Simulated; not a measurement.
Nudged elastic band of NaMg8O8 (part 1 of 2)

NaMg8O8 (defect cell, 17 atoms in the cell), computed with DFT PBE, scalar-relativistic, plane waves, PAW, PAW set soft_1, spin-polarised.

The structure derives from an entry of the Crystallography Open Database. One setting was made poor on purpose. It belongs to a series of runs on one base structure; here: band between the two ends.

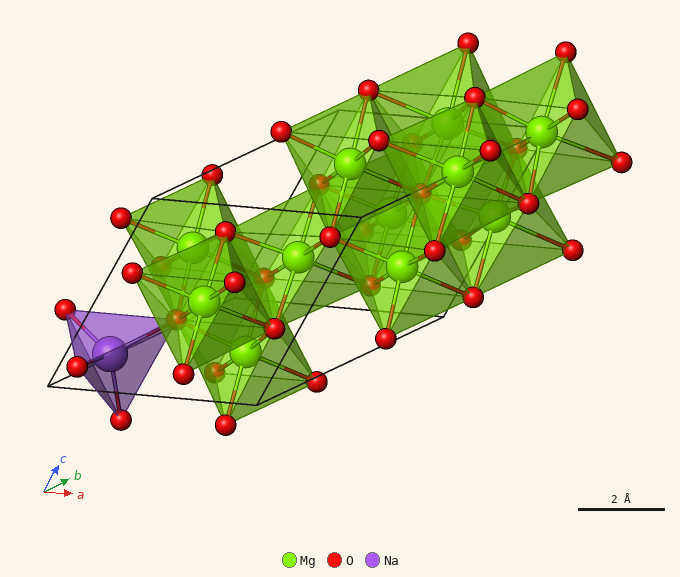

The input geometry (polyhedral view of the cell of the calculation, seen at an oblique angle; polyhedra are completed across the faces of the cell). An atom can appear more than once, as a periodic image.

### Input file
```yaml
crystal:
  lattice:
    - [0.0, 3.822, 3.822]
    - [3.822, 0.0, 3.822]
    - [3.822, 3.822, 0.0]
  atoms:
    - { symbol: Mg, position: [-0.01389752, -0.01218293, -0.01207546] }
    - { symbol: O, position: [0.25694682, 0.25863045, 0.25873488] }
    - { symbol: Mg, position: [-0.01390009, -0.0121819, 0.53846504] }
    - { symbol: O, position: [0.25694362, 0.25862701, 0.72599892] }
    - { symbol: Mg, position: [-0.01389897, 0.53835802, -0.01207522] }
    - { symbol: O, position: [0.2569447, 0.72589116, 0.25873255] }
    - { symbol: Mg, position: [-0.00379653, 0.50129704, 0.5014021] }
    - { symbol: O, position: [0.25747803, 0.74753822, 0.74764307] }
    - { symbol: Mg, position: [0.53662254, -0.01217631, -0.01207075] }
    - { symbol: O, position: [0.7241424, 0.25864987, 0.25875431] }
    - { symbol: Mg, position: [0.49959948, -0.00212472, 0.50141566] }
    - { symbol: O, position: [0.74583876, 0.25918662, 0.74763904] }
    - { symbol: Mg, position: [0.49959945, 0.50131079, -0.0020209] }
    - { symbol: O, position: [0.74583812, 0.74753391, 0.25929229] }
    - { symbol: Mg, position: [0.49959825, 0.50130782, 0.50141378] }
    - { symbol: O, position: [0.74583986, 0.74753395, 0.74763921] }
    - { symbol: Na, position: [0.12370086, 0.12546519, 0.12557348] }
magnetization:
  spin_polarized: true
basis:
  ecutwfc: 420.0
kpoints:
  mp_grid: { grid: [2, 2, 2] }
hamiltonian:
  xc: pbe
  pseudopotentials: { kind: paw, paw: { folder: soft_1 } }
scf:
  occupations: { method: gaussian, width: 0.02 }
  lower_state_search: "off"
  max_iter: 79
neb:
  images: 3
  f_tol: 0.05
  max_iterations: 50
  order_check: false
  max_displacement: 1.0
  optimiser: fire
  final_atoms:
    - { symbol: Mg, position: [-0.03741934, 0.01334062, 0.01228157] }
    - { symbol: O, position: [0.24163207, 0.25362368, 0.25261358] }
    - { symbol: Mg, position: [-0.00043078, 0.00324833, 0.49882681] }
    - { symbol: O, position: [0.24225309, 0.27515372, 0.74154483] }
    - { symbol: Mg, position: [-0.00046711, 0.49987054, 0.00225816] }
    - { symbol: O, position: [0.24223842, 0.74253977, 0.27415365] }
    - { symbol: Mg, position: [-0.00045851, 0.49987274, 0.49880729] }
    - { symbol: O, position: [0.24223866, 0.74251736, 0.74155154] }
    - { symbol: Mg, position: [0.51300644, 0.01335084, 0.01225599] }
    - { symbol: O, position: [0.75332114, 0.2536372, 0.25259643] }
    - { symbol: Mg, position: [0.51301015, 0.01333885, 0.46187163] }
    - { symbol: O, position: [0.75333217, 0.25363485, 0.74090895] }
    - { symbol: Mg, position: [0.51301472, 0.46288514, 0.01228092] }
    - { symbol: O, position: [0.75330825, 0.74195739, 0.25260055] }
    - { symbol: Mg, position: [0.50295103, 0.49989032, 0.49880927] }
    - { symbol: O, position: [0.77485321, 0.74254851, 0.7415435] }
    - { symbol: Na, position: [0.3753948, -0.12429836, -0.12531609] }
```

Hardware: 2 threads of Arm Neoverse V1, 24 GiB of memory available, shared host.

Launch command:
```bash
dft run input.yaml --threads 2 --pin off --max-ram 5120MiB --backend cpu --events-out ev --progress --plain --runs-dir out
```

### Output
```
Warning: neb: disabling space-group detection — the band's intermediate images generally break the endpoint symmetry, so no spatial operation reduces the k-mesh or symmetrises the density, except that a semilocal band can use its path's symmetry ahead of convergence; time reversal is kept, so that k and −k are solved as one point where they differ and the mesh holds both, and exact exchange and, on two spinor components, a DFT+U term hold to it where the run has them: on two components no moment then forms, and a state that bears one, which a typed moment (crystal.atoms[].spin; refused beside efield: under a hybrid functional) reaches, can lie lower, under hf by electronvolts; crystal.symmetry.detect: false (a key that needs symmetry detection or time reversal refuses this as the deck is read) with time_reversal: false beside it drops time reversal too
Engine: dft, aarch64-unknown-linux-gnu
Pseudopotentials: kind: paw
Pseudopotential: Mg, paw, valence charge 10, recommended cutoff 420 eV (normal), [file]
Pseudopotential: O, paw, valence charge 6, recommended cutoff 420 eV (normal), [file]
Pseudopotential: Na, paw, valence charge 9, recommended cutoff 420 eV (normal), [file]
Functional definition: PBE
  parameter kappa = 0.804
  parameter beta = 0.06672455060314922
  exchange = pbe_x(kappa = kappa, mu = beta*pi^2/3)
  correlation = pbe_c(beta = beta)
parallel-image band execution: 2 concurrent image workers
NEB image 0
Crystal: 17 atoms, lattice volume = 111.661 Å³
Basis set: ecut = 420 eV, 2133 PW (Γ), exchange–correlation on 80×80×80 points (8 copies of the dense FFT grid, shifted against one another)
Bands: 86, of which v1, the nominal top of the filled ones, is band 69 counted from 1 (68 counted from 0)
Symmetry: 1 space group operations
k-points: 8
Non-local potential: Mg, projectors of the file, l = 0: 3, l = 1: 2, l = 2: 1
Non-local potential: O, projectors of the file, l = 0: 2, l = 1: 2, l = 2: 1
Non-local potential: Na, projectors of the file, l = 0: 3, l = 1: 2, l = 2: 1
PAW form: soft (Blöchl's): semilocal exchange-correlation on the pseudo side does not see the compensation charge
PAW one-centre angular grid: Mg, 110 points (default); XC on 64 Gauss nodes
PAW one-centre angular grid: O, 110 points (default); XC on 64 Gauss nodes
PAW one-centre angular grid: Na, 110 points (default); XC on 64 Gauss nodes
Initial density: superposition of atomic densities (chi_scale 0.1, normalization cell, long waves kept (reshape's long-wave potential 0.02 eV rms))
Initial wavefunctions: pseudopotential atomic-orbital guess
Functional: x = pbe(κ = 0.804, μ = 0.2195149727645171), c = pbe(β = 0.06672455060314922)
SCF iter   1: F=—  HF=-21409.813898 eV  |F-HF|=—  |Δ(HF+E_count)|=         —  Δρ=4.57e-2 (↑4.57e-2 ↓4.57e-2)  dr2=6.11e0  dr2_m=0.00e0  M=0.000 μB ∫|m|=0.000 μB  β_m=0.30  ethr=3.10e-3  ⟨swp⟩=6.1  Hψ=2931  notcnv=0  defer=29
preconditioner: auto → Resta (q_TF=auto, 2.823 Å⁻¹)  ε∞=3.2  [insulator: Δε(μ)=0.103 eV  Ē_g=19.064 eV  σ=0.020 eV  W_gap=1.00  n_scr=50 (ndim 8)  ℏωp=28.3 eV  f_vac=0.000  D(μ)=0.05/eV (n_scr^D=0)  ε∞_Penn≈3.2]
spin=Collinear: Resta preconditioning applied to the charge; magnetization (m = ρ↑ − ρ↓) channel mixes plain (no charge-response kernel on spin).
SCF iter   2: F=—  HF=-21408.966460 eV  |F-HF|=—  |Δ(HF+E_count)|=   8.47e-1  Δρ=2.99e-2 (↑2.99e-2 ↓2.99e-2)  dr2=2.65e0  dr2_m=0.00e0  M=0.000 μB ∫|m|=0.000 μB  β_m=0.56  ethr=3.10e-3  ⟨swp⟩=2.0  Hψ=844  notcnv=0  defer=84
SCF iter   3: F=—  HF=-21408.838021 eV  |F-HF|=—  |Δ(HF+E_count)|=   1.28e-1  Δρ=5.83e-3 (↑5.83e-3 ↓5.83e-3)  dr2=9.59e-2  dr2_m=0.00e0  M=0.000 μB ∫|m|=0.000 μB  β_m=0.70  ethr=1.94e-3  ⟨swp⟩=3.2  Hψ=1189  notcnv=0  defer=84
SCF iter   4: F=—  HF=-21408.879028 eV  |F-HF|=—  |Δ(HF+E_count)|=   4.10e-2  Δρ=1.66e-3 (↑1.66e-3 ↓1.66e-3)  dr2=5.55e-3  dr2_m=0.00e0  M=0.000 μB ∫|m|=0.000 μB  β_m=0.70  ethr=7.00e-5  ⟨swp⟩=3.4  Hψ=1101  notcnv=0  defer=81
SCF iter   5: F=—  HF=-21408.879490 eV  |F-HF|=—  |Δ(HF+E_count)|=   4.63e-4  Δρ=3.51e-4 (↑3.51e-4 ↓3.51e-4)  dr2=3.05e-4  dr2_m=0.00e0  M=0.000 μB ∫|m|=0.000 μB  β_m=0.82  ethr=4.05e-6  ⟨swp⟩=2.0  Hψ=950  notcnv=0  defer=81
SCF iter   6: F=—  HF=-21408.879725 eV  |F-HF|=—  |Δ(HF+E_count)|=   2.35e-4  Δρ=1.08e-4 (↑1.08e-4 ↓1.08e-4)  dr2=3.06e-5  dr2_m=0.00e0  M=0.000 μB ∫|m|=0.000 μB  β_m=0.77  ethr=2.23e-7  ⟨swp⟩=2.0  Hψ=852  notcnv=0  defer=81
SCF iter   7: F=—  HF=-21408.879400 eV  |F-HF|=—  |Δ(HF+E_count)|=   3.25e-4  Δρ=3.03e-5 (↑3.03e-5 ↓3.03e-5)  dr2=2.58e-6  dr2_m=0.00e0  M=0.000 μB ∫|m|=0.000 μB  β_m=0.76  ethr=2.23e-8  ⟨swp⟩=2.0  Hψ=1121  notcnv=0  defer=81
SCF iter   8: F=—  HF=-21408.879401 eV  |F-HF|=—  |Δ(HF+E_count)|=   5.98e-7  Δρ=7.78e-6 (↑7.78e-6 ↓7.78e-6)  dr2=1.33e-7  dr2_m=0.00e0  M=0.000 μB ∫|m|=0.000 μB  β_m=0.88  ethr=1.88e-9  ⟨swp⟩=2.0  Hψ=886  notcnv=0  defer=81
SCF iter   9: F=-21408.879401 eV  HF=-21408.879401 eV  |F-HF|=1.38e-9  |Δ(HF+E_count)|=   1.09e-7  Δρ=1.20e-6 (↑1.20e-6 ↓1.20e-6)  dr2=4.57e-9  dr2_m=0.00e0  M=0.000 μB ∫|m|=0.000 μB  ethr=7.30e-11  ⟨swp⟩=3.5  Hψ=1823  notcnv=0
SCF 1 converged in 9 iterations: F = -21408.879401 eV  dr2 = 4.57e-9
  greatest PAW one-centre occupation: 1.011 electrons in one spin orbital (limit 2), on the Na atom at site 16 (counted from 0), in its partial waves of l = 1
NSCF: frozen V_eff on 8 k-points
NEB image 4
SCF iter   1: F=—  HF=-21409.814759 eV  |F-HF|=—  |Δ(HF+E_count)|=         —  Δρ=4.57e-2 (↑4.57e-2 ↓4.57e-2)  dr2=6.11e0  dr2_m=0.00e0  M=0.000 μB ∫|m|=0.000 μB  β_m=0.30  ethr=3.10e-3  ⟨swp⟩=6.1  Hψ=2959  notcnv=0  defer=30
preconditioner: auto → Resta (q_TF=auto, 2.823 Å⁻¹)  ε∞=3.2  [insulator: Δε(μ)=0.106 eV  Ē_g=19.065 eV  σ=0.020 eV  W_gap=1.00  n_scr=50 (ndim 8)  ℏωp=28.3 eV  f_vac=0.000  D(μ)=0.04/eV (n_scr^D=0)  ε∞_Penn≈3.2]
spin=Collinear: Resta preconditioning applied to the charge; magnetization (m = ρ↑ − ρ↓) channel mixes plain (no charge-response kernel on spin).
SCF iter   2: F=—  HF=-21408.967114 eV  |F-HF|=—  |Δ(HF+E_count)|=   8.48e-1  Δρ=2.99e-2 (↑2.99e-2 ↓2.99e-2)  dr2=2.65e0  dr2_m=0.00e0  M=0.000 μB ∫|m|=0.000 μB  β_m=0.56  ethr=3.10e-3  ⟨swp⟩=2.0  Hψ=844  notcnv=0  defer=84
SCF iter   3: F=—  HF=-21408.838012 eV  |F-HF|=—  |Δ(HF+E_count)|=   1.29e-1  Δρ=5.85e-3 (↑5.85e-3 ↓5.85e-3)  dr2=9.75e-2  dr2_m=0.00e0  M=0.000 μB ∫|m|=0.000 μB  β_m=0.70  ethr=1.93e-3  ⟨swp⟩=3.2  Hψ=1191  notcnv=0  defer=84
SCF iter   4: F=—  HF=-21408.879018 eV  |F-HF|=—  |Δ(HF+E_count)|=   4.10e-2  Δρ=1.68e-3 (↑1.68e-3 ↓1.68e-3)  dr2=5.61e-3  dr2_m=0.00e0  M=0.000 μB ∫|m|=0.000 μB  β_m=0.70  ethr=7.12e-5  ⟨swp⟩=3.4  Hψ=1100  notcnv=0  defer=81
SCF iter   5: F=—  HF=-21408.879491 eV  |F-HF|=—  |Δ(HF+E_count)|=   4.72e-4  Δρ=3.55e-4 (↑3.55e-4 ↓3.55e-4)  dr2=3.08e-4  dr2_m=0.00e0  M=0.000 μB ∫|m|=0.000 μB  β_m=0.82  ethr=4.10e-6  ⟨swp⟩=2.0  Hψ=950  notcnv=0  defer=81
SCF iter   6: F=—  HF=-21408.879722 eV  |F-HF|=—  |Δ(HF+E_count)|=   2.31e-4  Δρ=1.08e-4 (↑1.08e-4 ↓1.08e-4)  dr2=3.05e-5  dr2_m=0.00e0  M=0.000 μB ∫|m|=0.000 μB  β_m=0.77  ethr=2.25e-7  ⟨swp⟩=2.0  Hψ=856  notcnv=0  defer=81
SCF iter   7: F=—  HF=-21408.879401 eV  |F-HF|=—  |Δ(HF+E_count)|=   3.21e-4  Δρ=3.04e-5 (↑3.04e-5 ↓3.04e-5)  dr2=2.59e-6  dr2_m=0.00e0  M=0.000 μB ∫|m|=0.000 μB  β_m=0.76  ethr=2.22e-8  ⟨swp⟩=2.0  Hψ=1121  notcnv=0  defer=81
SCF iter   8: F=—  HF=-21408.879402 eV  |F-HF|=—  |Δ(HF+E_count)|=   5.68e-7  Δρ=7.75e-6 (↑7.75e-6 ↓7.75e-6)  dr2=1.30e-7  dr2_m=0.00e0  M=0.000 μB ∫|m|=0.000 μB  β_m=0.88  ethr=1.89e-9  ⟨swp⟩=2.0  Hψ=891  notcnv=0  defer=81
SCF iter   9: F=-21408.879402 eV  HF=-21408.879402 eV  |F-HF|=1.75e-9  |Δ(HF+E_count)|=   1.06e-7  Δρ=1.26e-6 (↑1.26e-6 ↓1.26e-6)  dr2=4.93e-9  dr2_m=0.00e0  M=0.000 μB ∫|m|=0.000 μB  ethr=7.30e-11  ⟨swp⟩=3.1  Hψ=1818  notcnv=0
SCF 2 converged in 9 iterations: F = -21408.879402 eV  dr2 = 4.93e-9
NSCF: frozen V_eff on 8 k-points
NEB end point (image 0): max|allowed force component| = 1.452e-2 eV/Å (the criterion of neb.relax_end_points is 1.000e-2)
NEB end point (image 4): max|allowed force component| = 1.451e-2 eV/Å (the criterion of neb.relax_end_points is 1.000e-2)
NEB image 1
[...]
preconditioner: auto → Resta (q_TF=auto, 2.823 Å⁻¹)  ε∞=3.2  [insulator: Δε(μ)=0.196 eV  Ē_g=19.126 eV  σ=0.020 eV  W_gap=1.00  n_scr=50 (ndim 8)  ℏωp=28.3 eV  f_vac=0.000  D(μ)=0.00/eV (n_scr^D=0)  ε∞_Penn≈3.2]
spin=Collinear: Resta preconditioning applied to the charge; magnetization (m = ρ↑ − ρ↓) channel mixes plain (no charge-response kernel on spin).
  greatest PAW one-centre occupation: 1.052 electrons in one spin orbital (limit 2), on the Na atom at site 16 (counted from 0), in its partial waves of l = 1
NEB image 2
preconditioner: auto → Kerker (q_TF=auto, 2.823 Å⁻¹)  [metal: Δε(μ)=0.000 eV  Ē_g=19.046 eV  σ=0.020 eV  W_gap=0.00  n_scr=50 (ndim 8)  ℏωp=28.3 eV  f_vac=0.000  D(μ)=14.10/eV (n_scr^D=180)]
spin=Collinear: Kerker preconditioning applied to the charge; magnetization (m = ρ↑ − ρ↓) channel mixes plain (no charge-response kernel on spin).
  greatest PAW one-centre occupation: 1.555 electrons in one spin orbital (limit 2), on the Na atom at site 16 (counted from 0), in its partial waves of l = 1
NEB image 3
preconditioner: auto → Resta (q_TF=auto, 2.823 Å⁻¹)  ε∞=3.2  [insulator: Δε(μ)=0.196 eV  Ē_g=19.127 eV  σ=0.020 eV  W_gap=1.00  n_scr=50 (ndim 8)  ℏωp=28.3 eV  f_vac=0.000  D(μ)=0.00/eV (n_scr^D=0)  ε∞_Penn≈3.2]
spin=Collinear: Resta preconditioning applied to the charge; magnetization (m = ρ↑ − ρ↓) channel mixes plain (no charge-response kernel on spin).
NEB iter   1: max|band force component| = 1.426e1 eV/Å  barrier→ = 9.2941 eV  barrier← = 9.2941 eV  Δτ_max = 0.2903 Å  (48 SCF iters)
  M     (μB):  +0.0000  +0.0000  +0.0000  +0.0000  +0.0000
  M_abs (μB):   0.0000   0.0000   0.0000   0.0000   0.0000
NEB image 1
Initial density: handed on by an earlier stage of this run
Initial wavefunctions: those handed on with the density
preconditioner: auto → Resta (q_TF=auto, 2.823 Å⁻¹)  ε∞=3.2  [insulator: Δε(μ)=0.352 eV  Ē_g=18.976 eV  σ=0.020 eV  W_gap=1.00  n_scr=50 (ndim 8)  ℏωp=28.3 eV  f_vac=0.000  D(μ)=0.00/eV (n_scr^D=0)  ε∞_Penn≈3.2]
spin=Collinear: Resta preconditioning applied to the charge; magnetization (m = ρ↑ − ρ↓) channel mixes plain (no charge-response kernel on spin).
  greatest PAW one-centre occupation: 1.022 electrons in one spin orbital (limit 2), on the Na atom at site 16 (counted from 0), in its partial waves of l = 1
NEB image 2
preconditioner: auto → Resta (q_TF=auto, 2.823 Å⁻¹)  ε∞=3.3  [insulator: Δε(μ)=0.030 eV  Ē_g=18.773 eV  σ=0.020 eV  W_gap=0.70  n_scr=50 (ndim 8)  ℏωp=28.3 eV  f_vac=0.000  D(μ)=11.11/eV (n_scr^D=136)  ε∞_Penn≈3.3]
spin=Collinear: Resta preconditioning applied to the charge; magnetization (m = ρ↑ − ρ↓) channel mixes plain (no charge-response kernel on spin).
  greatest PAW one-centre occupation: 1.024 electrons in one spin orbital (limit 2), on the Na atom at site 16 (counted from 0), in its partial waves of l = 1
NEB image 3
spin=Collinear: Resta preconditioning applied to the charge; magnetization (m = ρ↑ − ρ↓) channel mixes plain (no charge-response kernel on spin).
NEB iter   2: max|band force component| = 6.083e0 eV/Å  barrier→ = 4.1042 eV  barrier← = 4.1042 eV  Δτ_max = 0.0310 Å  (25 SCF iters)
[... from here on the SCF iterations and repeated set-up lines of each step are left out, up to the last step ...]
NEB image 1
NEB image 2
NEB image 3
NEB iter   3: max|band force component| = 3.771e0 eV/Å  barrier→ = 3.3332 eV  barrier← = 3.3332 eV  Δτ_max = 0.0497 Å  (16 SCF iters)
NEB image 1
NEB image 2
NEB image 3
NEB iter   4: max|band force component| = 1.677e0 eV/Å  barrier→ = 2.6712 eV  barrier← = 2.6712 eV  Δτ_max = 0.0461 Å  (18 SCF iters)
NEB image 1
NEB image 2
NEB image 3
NEB iter   5: max|band force component| = 3.135e0 eV/Å  barrier→ = 2.6750 eV  barrier← = 2.6750 eV  Δτ_max = 0.0040 Å  (18 SCF iters)
NEB image 1
NEB image 2
NEB image 3
NEB iter   6: max|band force component| = 2.873e0 eV/Å  barrier→ = 2.6267 eV  barrier← = 2.6267 eV  Δτ_max = 0.0076 Å  (13 SCF iters)
NEB image 1
NEB image 2
NEB image 3
NEB iter   7: max|band force component| = 2.374e0 eV/Å  barrier→ = 2.5439 eV  barrier← = 2.5439 eV  Δτ_max = 0.0106 Å  (13 SCF iters)
NEB image 1
NEB image 2
NEB image 3
NEB iter   8: max|band force component| = 1.685e0 eV/Å  barrier→ = 2.4497 eV  barrier← = 2.4497 eV  Δτ_max = 0.0126 Å  (13 SCF iters)
NEB image 1
NEB image 2
NEB image 3
NEB iter   9: max|band force component| = 9.333e-1 eV/Å  barrier→ = 2.3688 eV  barrier← = 2.3688 eV  Δτ_max = 0.0132 Å  (15 SCF iters)
NEB image 1
NEB image 2
NEB image 3
NEB iter  10: max|band force component| = 8.558e-1 eV/Å  barrier→ = 2.3188 eV  barrier← = 2.3188 eV  Δτ_max = 0.0120 Å  (15 SCF iters)
NEB image 1
NEB image 2
NEB image 3
NEB iter  11: max|band force component| = 7.507e-1 eV/Å  barrier→ = 2.3014 eV  barrier← = 2.3014 eV  Δτ_max = 0.0009 Å  (15 SCF iters)
NEB image 1
NEB image 2
NEB image 3
NEB iter  12: max|band force component| = 7.335e-1 eV/Å  barrier→ = 2.2955 eV  barrier← = 2.2955 eV  Δτ_max = 0.0018 Å  (9 SCF iters)
NEB image 1
NEB image 2
NEB image 3
NEB iter  13: max|band force component| = 6.996e-1 eV/Å  barrier→ = 2.2848 eV  barrier← = 2.2848 eV  Δτ_max = 0.0024 Å  (12 SCF iters)
NEB image 1
NEB image 2
NEB image 3
NEB iter  14: max|band force component| = 6.499e-1 eV/Å  barrier→ = 2.2713 eV  barrier← = 2.2713 eV  Δτ_max = 0.0028 Å  (12 SCF iters)
NEB image 1
NEB image 2
NEB image 3
NEB iter  15: max|band force component| = 5.858e-1 eV/Å  barrier→ = 2.2573 eV  barrier← = 2.2573 eV  Δτ_max = 0.0034 Å  (13 SCF iters)
NEB image 1
NEB image 2
NEB image 3
NEB iter  16: max|band force component| = 5.090e-1 eV/Å  barrier→ = 2.2445 eV  barrier← = 2.2445 eV  Δτ_max = 0.0040 Å  (13 SCF iters)
NEB image 1
NEB image 2
NEB image 3
NEB iter  17: max|band force component| = 4.223e-1 eV/Å  barrier→ = 2.2338 eV  barrier← = 2.2338 eV  CI = image 2  Δτ_max = 0.0048 Å  (13 SCF iters)
NEB image 1
NEB image 2
NEB image 3
NEB iter  18: max|band force component| = 4.012e-1 eV/Å  barrier→ = 2.2239 eV  barrier← = 2.2239 eV  CI = image 2  Δτ_max = 0.0057 Å  (15 SCF iters)
NEB image 1
NEB image 2
NEB image 3
NEB iter  19: max|band force component| = 4.604e-1 eV/Å  barrier→ = 2.2144 eV  barrier← = 2.2144 eV  CI = image 2  Δτ_max = 0.0064 Å  (15 SCF iters)
NEB image 1
NEB image 2
NEB image 3
NEB iter  20: max|band force component| = 3.933e-1 eV/Å  barrier→ = 2.2055 eV  barrier← = 2.2055 eV  CI = image 2  Δτ_max = 0.0067 Å  (15 SCF iters)
NEB image 1
NEB image 2
NEB image 3
NEB iter  21: max|band force component| = 1.816e-1 eV/Å  barrier→ = 2.1997 eV  barrier← = 2.1997 eV  CI = image 2  Δτ_max = 0.0065 Å  (15 SCF iters)
NEB image 1
NEB image 2
NEB image 3
NEB iter  22: max|band force component| = 1.732e-1 eV/Å  barrier→ = 2.2018 eV  barrier← = 2.2018 eV  CI = image 2  Δτ_max = 0.0001 Å  (15 SCF iters)
NEB image 1
NEB image 2
NEB image 3
NEB iter  23: max|band force component| = 1.712e-1 eV/Å  barrier→ = 2.2016 eV  barrier← = 2.2016 eV  CI = image 2  Δτ_max = 0.0002 Å  (7 SCF iters)
NEB image 1
NEB image 2
NEB image 3
NEB iter  24: max|band force component| = 1.672e-1 eV/Å  barrier→ = 2.2013 eV  barrier← = 2.2013 eV  CI = image 2  Δτ_max = 0.0003 Å  (9 SCF iters)
NEB image 1
NEB image 2
NEB image 3
NEB iter  25: max|band force component| = 1.612e-1 eV/Å  barrier→ = 2.2008 eV  barrier← = 2.2008 eV  CI = image 2  Δτ_max = 0.0004 Å  (9 SCF iters)
NEB image 1
NEB image 2
NEB image 3
NEB iter  26: max|band force component| = 1.531e-1 eV/Å  barrier→ = 2.2003 eV  barrier← = 2.2003 eV  CI = image 2  Δτ_max = 0.0005 Å  (10 SCF iters)
NEB image 1
NEB image 2
NEB image 3
NEB iter  27: max|band force component| = 1.431e-1 eV/Å  barrier→ = 2.1998 eV  barrier← = 2.1998 eV  CI = image 2  Δτ_max = 0.0006 Å  (10 SCF iters)
NEB image 1
NEB image 2
NEB image 3
NEB iter  28: max|band force component| = 1.312e-1 eV/Å  barrier→ = 2.1993 eV  barrier← = 2.1993 eV  CI = image 2  Δτ_max = 0.0007 Å  (10 SCF iters)
NEB image 1
NEB image 2
NEB image 3
NEB iter  29: max|band force component| = 1.158e-1 eV/Å  barrier→ = 2.1987 eV  barrier← = 2.1987 eV  CI = image 2  Δτ_max = 0.0009 Å  (10 SCF iters)
NEB image 1
NEB image 2
NEB image 3
NEB iter  30: max|band force component| = 9.638e-2 eV/Å  barrier→ = 2.1982 eV  barrier← = 2.1982 eV  CI = image 2  Δτ_max = 0.0011 Å  (10 SCF iters)
NEB image 1
NEB image 2
NEB image 3
NEB iter  31: max|band force component| = 7.235e-2 eV/Å  barrier→ = 2.1977 eV  barrier← = 2.1977 eV  CI = image 2  Δτ_max = 0.0013 Å  (12 SCF iters)
NEB image 1
NEB image 2
NEB image 3
NEB iter  32: max|band force component| = 5.905e-2 eV/Å  barrier→ = 2.1972 eV  barrier← = 2.1972 eV  CI = image 2  Δτ_max = 0.0015 Å  (12 SCF iters)
  M     (μB):  +0.0000  +0.0000  +0.0000  +0.0000  +0.0000
  M_abs (μB):   0.0000   0.0000   0.0000   0.0000   0.0000
NEB image 1
preconditioner: auto → Resta (q_TF=auto, 2.823 Å⁻¹)  ε∞=3.2  [insulator: Δε(μ)=0.319 eV  Ē_g=18.971 eV  σ=0.020 eV  W_gap=1.00  n_scr=50 (ndim 8)  ℏωp=28.3 eV  f_vac=0.000  D(μ)=0.00/eV (n_scr^D=0)  ε∞_Penn≈3.2]
spin=Collinear: Resta preconditioning applied to the charge; magnetization (m = ρ↑ − ρ↓) channel mixes plain (no charge-response kernel on spin).
NEB image 2
preconditioner: auto → Resta (q_TF=auto, 2.823 Å⁻¹)  ε∞=3.2  [insulator: Δε(μ)=0.100 eV  Ē_g=18.873 eV  σ=0.020 eV  W_gap=1.00  n_scr=50 (ndim 8)  ℏωp=28.3 eV  f_vac=0.000  D(μ)=0.03/eV (n_scr^D=0)  ε∞_Penn≈3.2]
spin=Collinear: Resta preconditioning applied to the charge; magnetization (m = ρ↑ − ρ↓) channel mixes plain (no charge-response kernel on spin).
NEB image 3
spin=Collinear: Resta preconditioning applied to the charge; magnetization (m = ρ↑ − ρ↓) channel mixes plain (no charge-response kernel on spin).
NEB image 1
NSCF: frozen V_eff on 8 k-points
NEB image 3
NSCF: frozen V_eff on 8 k-points
NEB image 2
NSCF: frozen V_eff on 8 k-points
the search or the solves at the SCF's close seem to have found levels that the self-consistency loop had missed (the run counts 4). By its estimate they hold under 1e-12 electrons; where the run keeps them, the occupations were computed again with them
NEB iter  33: max|band force component| = 3.914e-2 eV/Å  barrier→ = 2.1970 eV  barrier← = 2.1970 eV  CI = image 2  Δτ_max = 0.0000 Å  (12 SCF iters)
  M     (μB):  +0.0000  +0.0000  +0.0000  +0.0000  +0.0000
  M_abs (μB):   0.0000   0.0000   0.0000   0.0000   0.0000
```

Timing: the PBE path search behind this (17 atoms in its input) took 4.1 min (wall time) on 2 threads of Arm Neoverse V1. The machine was shared with other jobs. The program was a development build.
